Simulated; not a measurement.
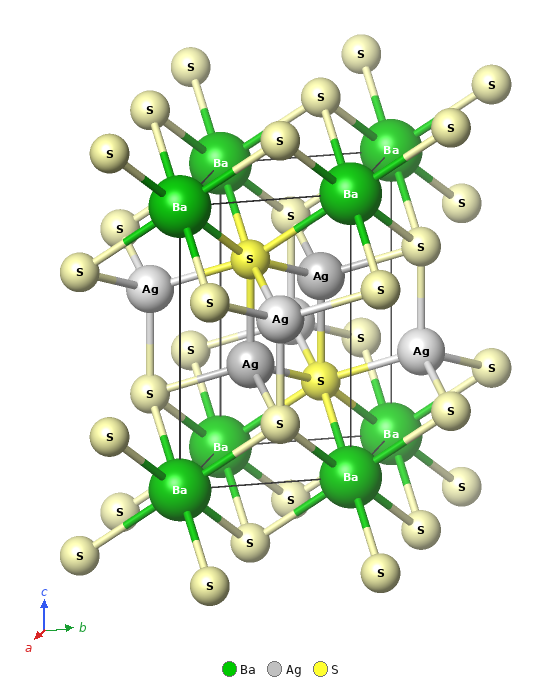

View slightly off an axis, drawn as a ball-and-stick model. Lines trace the edges of the conventional unit cell. Outside the box, the atoms bonded to those within are drawn, in fainter colours. Cell: a = 4.43 Å, b = 4.43 Å, c = 7.26 Å, α = 90.00°, β = 90.00°, γ = 120.00°.

The geometry is that of a structure as deposited in the Crystallography Open Database, scaled to 102.8 % of the listed volume, without relaxation. The program was used for an electronic-structure calculation on it.

Question: Explain the picture.

Answer: It has the composition BaAg₂S₂. It belongs to space group P-3m1 (No. 164) and has a primitive hexagonal lattice. The prototype is CaAl₂Si₂ type. Content of the cell: 1 Ba, 2 Ag, 2 S (Z = 1). Around each Ba lie six S in an octahedral arrangement at about 3.1 Å. The Ag atoms are each bonded to four S in a tetrahedral arrangement at about 2.7 Å. S bonds to four Ag and three Ba (about 2.7 Å to Ag, 3.1 Å to Ba). Some metal-metal contacts may not be counted. With all bonds counted the structure is a three-dimensional framework. Leaving out the bonds to Ba, what remains is AgS layers parallel to (001).

Level of theory and settings: DFT, PAW plane waves, PBE, plane waves up to 420 eV, k-points on a 7×7×4 grid, Fermi-Dirac smearing of 0.012 eV, no spin polarisation.

Question: Does it come out as a metal, or with a gap?

Answer: A semiconductor at this level, with a gap of 0.93 eV on the k-mesh.

Question: Predict the Bader charges.

Answer: Ba +1.39 e; Ag +0.30 e; S -1.00 e.

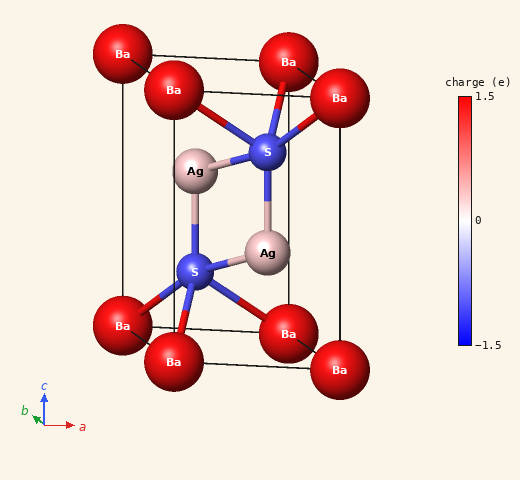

The atoms coloured by those charges. The run's cell of 5 atoms is drawn.

Question: Does this geometry sit at a stationary point of the energy?

Answer: No. The largest force is 0.10 eV/Å, on S. The pressure is -0.5 GPa, so the cell would contract.

Cost: the run behind this (5 atoms in its input) took 56 s on one thread (processor not recorded). The program was a development build.
